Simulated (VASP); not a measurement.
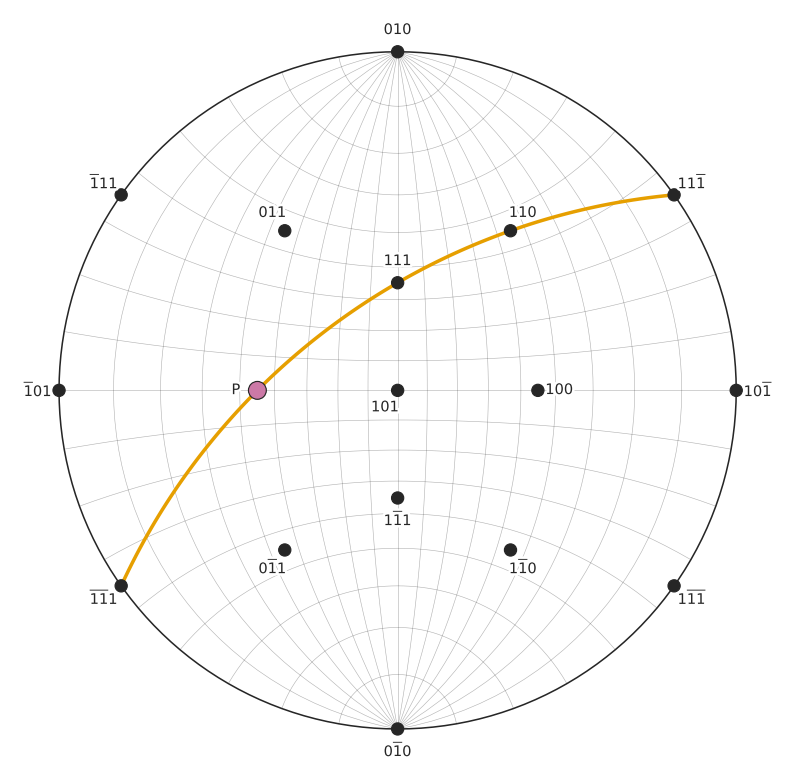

For CdSe, a cell listed in the Materials Project, as set up for an electronic-structure calculation: stereographic projection of plane normals (upper hemisphere) centred on (1 0 1). Geometry calculated from the standardised cell; symmetry tolerance 0.002 Å.

a = 6.141 Å, b = 6.141 Å, c = 6.141 Å, α = 90.00°, β = 90.00°, γ = 90.00°.

Index the pole marked P.

Answer. P is (0 0 1), 45.0° from the centre.

Which zone does the coloured great circle trace?

Answer. The zone [1 −1 0]: its poles satisfy h − k = 0.

What is the angle between the normals of (1 1 0) and (1 −1 0), and what are their d_hkl = 1/|g|?

Answer. 90.0°; d = 4.342 Å and 4.342 Å.

Cost: the PBE single point behind this (2 atoms in its input) took 14 s of wall time on one MPI rank of Intel Xeon Platinum 8559C (Emerald Rapids). The host was shared with other jobs, which can slow a run.
